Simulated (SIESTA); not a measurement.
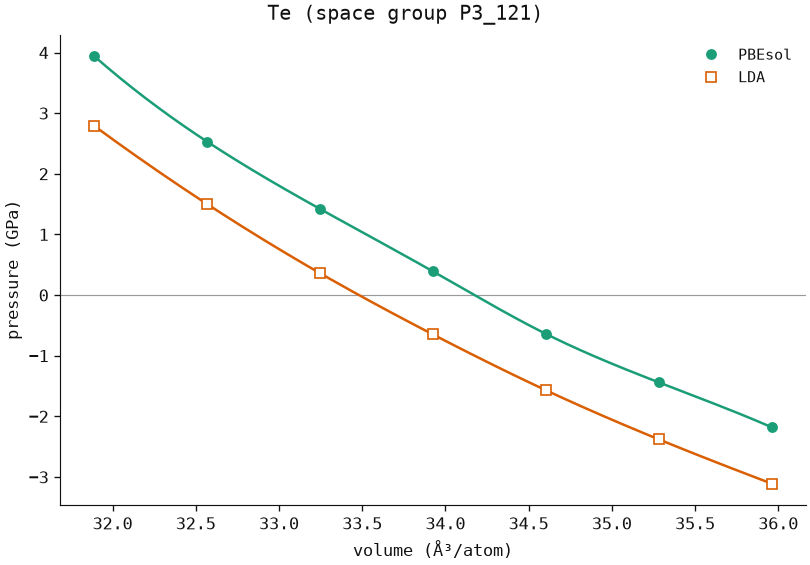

The picture above shows the pressure against volume, with one curve for each functional, for Te (space group P3_121).

Method: DFT in numerical atomic orbitals with pseudopotentials, no spin polarisation; energies at scaled volumes of the given cell, shape and fractions fixed, counted from the fit's minimum, third-order Birch-Murnaghan fit (SIESTA 5.4.2). All runs: no spin polarisation.

- k mesh: 7×7×5
- occupations: Fermi–Dirac
- smearing width: 0.05 eV
- potentials: PseudoDojo 0.4 standard, converted to PSML, two zetas on semicore shells

Order the curves by fitted equilibrium volume, smallest first.

LDA 33.478, PBEsol 34.152 Å³/atom.

Order the curves by fitted bulk modulus, smallest first.

PBEsol 48.3, LDA 51.2 GPa.

For PBEsol: read off the course of the pressure.

It falls from 3.94 GPa at volume 31.89 Å³/atom to −2.18 GPa at 35.96 Å³/atom, and changes sign near 34.18 Å³/atom.

Caveats: mulliken charges mean little with such far-reaching orbitals; the atomic fractions, and in a volume scan the shape, are frozen while scaling, which makes layered, chain and framework solids too stiff.

Wall-clock times with 3 atoms in the input: LDA single point (7 runs), 15 to 16 s each; PBEsol single point (7 runs), 27 to 37 s each; LDA equation of state, 1.8 min; PBEsol equation of state, 3.6 min. They ran on one thread of Intel Xeon 6975P-C (Granite Rapids) or Intel Xeon Platinum 8375C (Ice Lake). Each time covers all that its run computed. The hosts were shared with other jobs.
